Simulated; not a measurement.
```
CELL_PARAMETERS angstrom
3.99240 0.00000 0.00000
-1.99620 3.45752 0.00000
0.00000 0.00000 7.03236
ATOMIC_POSITIONS crystal
Hf 0.00000 0.00000 0.00000
Te 0.66667 0.33333 0.75270
Te 0.33333 0.66667 0.24730
```

Space group P-3m1; a structure from a database of computed crystals, not necessarily the ambient phase.

Theory: the program Kohn-Sham DFT of a periodic cell, PBEsol with D4, DFT+U, spin-orbit coupling, PseudoDojo standard.

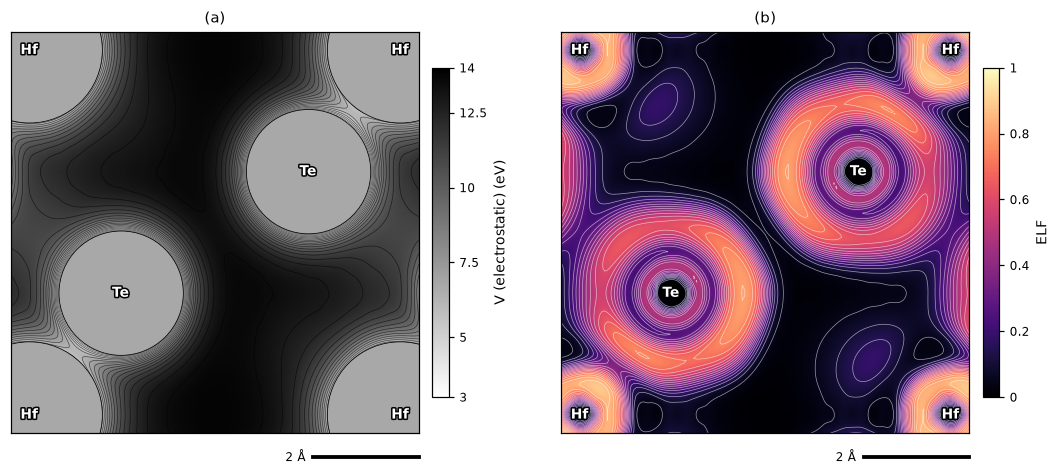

HfTe2. (a) electrostatic potential (local pseudopotential plus Hartree) felt by an electron; (b) electron localisation function on the (110) plane of the conventional cell. Grey discs cover the atomic cores in the potential map.

Core electrons are replaced by pseudopotentials, and the valence fields are smoothed inside the atomic spheres.

Question: What do the fields say about this system?

Answer: The section cuts through Hf and Te sites.
Hf–Te (2.89 Å): the ELF peaks at about 0.75 in the valence shell of Te, 1.3 Å from its nucleus, and is about 0.70 at the midpoint.
The features right at Hf lie inside the core regions, where the map follows smoothed inner orbitals and isn't to be read closely.
Outside the cores the potential energy rises away from the atoms and is highest about 2.9 Å from the nearest atoms; its zero is arbitrary.

Time and hardware: the PBEsol+D4+U band structure with spin-orbit coupling behind this (3 atoms in its input) needed 6 min (wall time) on 2 threads of Arm Neoverse V1, with a peak memory of 3.4 GiB. Launch command: `dft run input.yaml --threads 2 --pin off --max-ram 5120MiB --backend cpu --events-out ev --progress --plain --runs-dir out`. The host was shared with other jobs. The program was a development build.
